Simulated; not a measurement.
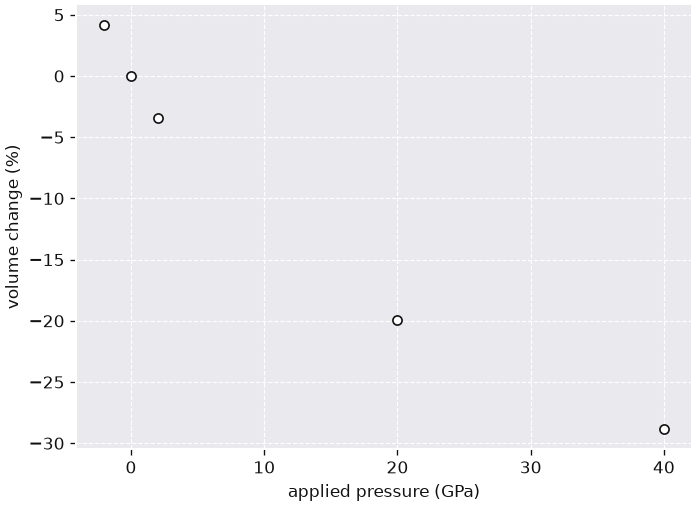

The picture above shows the volume change against applied pressure for InGaAs₂, space group P-4m2 (No. 115).

Cell as given: a = 4.209 Å, b = 4.209 Å, c = 6.000 Å, α = 90.00°, β = 90.00°, γ = 90.00°; 4 atoms.

How it was computed, with an electronic-structure code: volume, enthalpy and cell of a crystal along a series of hydrostatic pressures at zero temperature, keeping its symmetry; changes are against the given cell; the k mesh follows the cell and the gap; plane waves with PAW datasets, Γ-centred k mesh. Level: PBE, no spin polarisation.

- wave cutoff: 420 eV
- occupations: Gaussian
- k mesh at zero pressure: 10×10×8
- smearing width at zero pressure: 0.1 eV

The points at applied pressure 5 GPa and 10 GPa are left out of the plot. What values does the calculation give there?

| applied pressure (GPa) | volume change (%) |
| --- | --- |
| 5 | −7.49 |
| 10 | −12.70 |

Limits of the calculation: a crossing between the sampled k points may be missed; the gap is small or closes, and spin-orbit coupling could change it.

Time and hardware: 7 timed runs behind this (inputs of 4 atoms) took 80 s to 4.3 min of wall time each (median 3.3 min), on one thread of Arm Neoverse V1 or Intel Xeon 6975P-C (Granite Rapids). Among them: PBE cell relaxation, 80 s. The hosts were shared, so the times are rough. The program was a development build.
